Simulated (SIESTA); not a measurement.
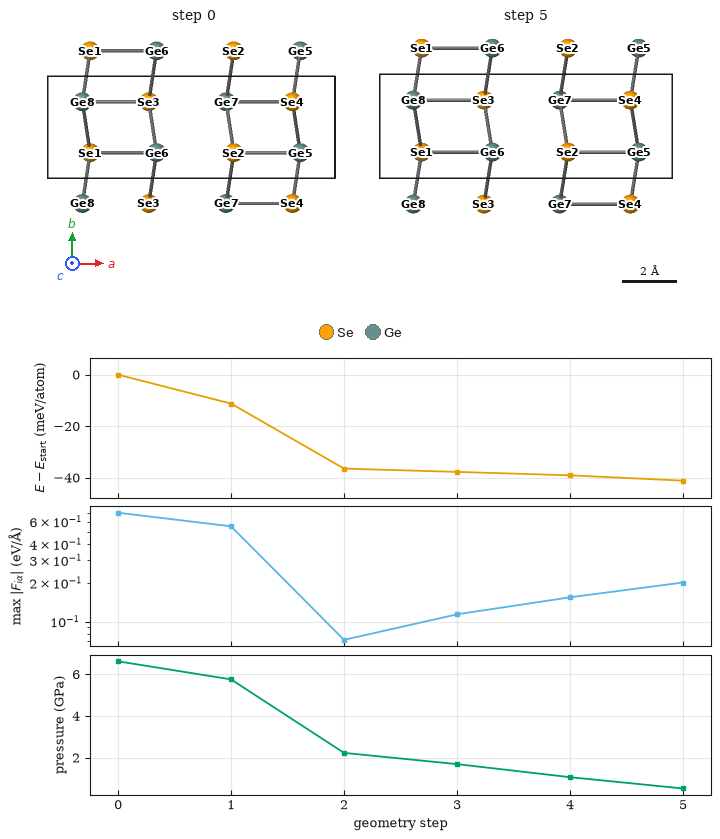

First and last geometry of a relaxation of a crystal of GeSe (set up in Pnma), with the history of the run. Style: ball-and-stick. Shown: the cell of the calculation, along the c axis.

The run lets cell and atoms move.

Level of theory: Kohn-Sham DFT of a periodic cell, PBE, PseudoDojo 0.4 standard, converted to PSML in SIESTA.

Input
```python
from ase import Atoms
from ase.calculators.siesta import Siesta
from ase.units import Ry, GPa
from ase.optimize import BFGS
from ase.filters import FrechetCellFilter

atoms = Atoms(
    ['Se', 'Se', 'Se', 'Se', 'Ge', 'Ge', 'Ge', 'Ge'],
    cell=[
        [10.79, 0.0, 0.0],
        [0.0, 3.82, 0.0],
        [0.0, 0.0, 4.38],
    ],
    scaled_positions=[
        [0.148, 0.25, 0.503],
        [0.648, 0.25, 0.997],
        [0.352, 0.75, 0.003],
        [0.852, 0.75, 0.497],
        [0.879, 0.25, 0.106],
        [0.379, 0.25, 0.394],
        [0.621, 0.75, 0.606],
        [0.121, 0.75, 0.894],
    ],
    pbc=True,
)

fdf = {
    'SCFMustConverge': False,
    'OccupationFunction': 'FD',
    'ElectronicTemperature': '0.05 eV',
    'MaxSCFIterations': '120',
    'SCF.Mixer.Method': 'Pulay',
    'SCF.Mixer.Weight': '0.25',
    'SCF.Mixer.History': '8',
    'SCF.DM.Tolerance': '5.0e-05',
    'SCF.H.Tolerance': '1.0e-03 eV',
    'WriteForces': 'true',
    'Charge.Mulliken': 'end',
}
calc = Siesta(
    label="GeSe",
    command="siesta < PREFIX.fdf > PREFIX.out",
    pseudo_path="pseudos",
    pseudo_qualifier="",
    xc=('GGA', 'PBE'),
    basis_set="TZP",
    mesh_cutoff=800 * Ry,
    energy_shift=0.002 * Ry,
    kpts=[3, 7, 6],
    spin="non-polarized",
    fdf_arguments=fdf,
)
atoms.calc = calc

opt = BFGS(FrechetCellFilter(atoms), trajectory="relax.traj")
converged = opt.run(fmax=0.04, steps=40)
print("converged:", converged)
print("cell (A):", atoms.cell.cellpar().round(5))
print("scaled positions:")
print(atoms.get_scaled_positions().round(6))
print(f"energy = {atoms.get_potential_energy():.6f} eV")
free = atoms.get_potential_energy(force_consistent=True)
print(f"free energy = {free:.6f} eV")
print("forces (eV/A):")
print(atoms.get_forces(apply_constraint=False).round(6))
print("stress (GPa, Voigt order, tension positive):", (atoms.get_stress() / GPa).round(4))
```

Launched with:
```bash
python run.py
```

**Read the history and describe the run.**

The run was cut off at its time limit before the relaxation converged, so the last structure is only a point on the way. The energy falls by 41.1 meV per atom in 5 geometry steps. Largest force component: 0.7 eV/Å at the start, 0.2 eV/Å at the end. Pressure: 6.62 GPa at the start and 0.52 GPa at the end. The largest moves relative to the cell, 0.070 Å, are those of Ge5, Ge6, Ge7 and Ge8. Ge5 goes along [1 0 −1]. Largest moves by element: Ge 0.070 Å, Se 0.062 Å. The drawn cell changes as follows: a 10.790 → 10.992 Å (+1.9 %), b 3.820 → 3.902 Å (+2.1 %), c 4.380 → 4.438 Å (+1.3 %); the volume changes by +5.4 %. Near-neighbour distances that change, for instance: Se1–Ge6 2.538 → 2.687 Å, Se1–Ge8 2.582 → 2.672 Å. The space group stays Pnma (No. 62).

| step | E − E(0), meV/atom | largest force component, eV/Å | pressure, GPa | volume, Å³/atom |
| --- | --- | --- | --- | --- |
| 0 | 0.00 | 0.7025 | 6.62 | 22.567 |
| 1 | -11.21 | 0.5504 | 5.76 | 22.680 |
| 2 | -36.44 | 0.0720 | 2.23 | 23.241 |
| 3 | -37.73 | 0.1138 | 1.69 | 23.371 |
| 4 | -39.05 | 0.1543 | 1.06 | 23.549 |
| 5 | -41.13 | 0.2012 | 0.52 | 23.795 |

The PBE cell relaxation behind this (8 atoms in its input) was stopped at its time limit after 28 min of wall time on one thread of Arm Neoverse V1. The host was shared, so the time is rough.
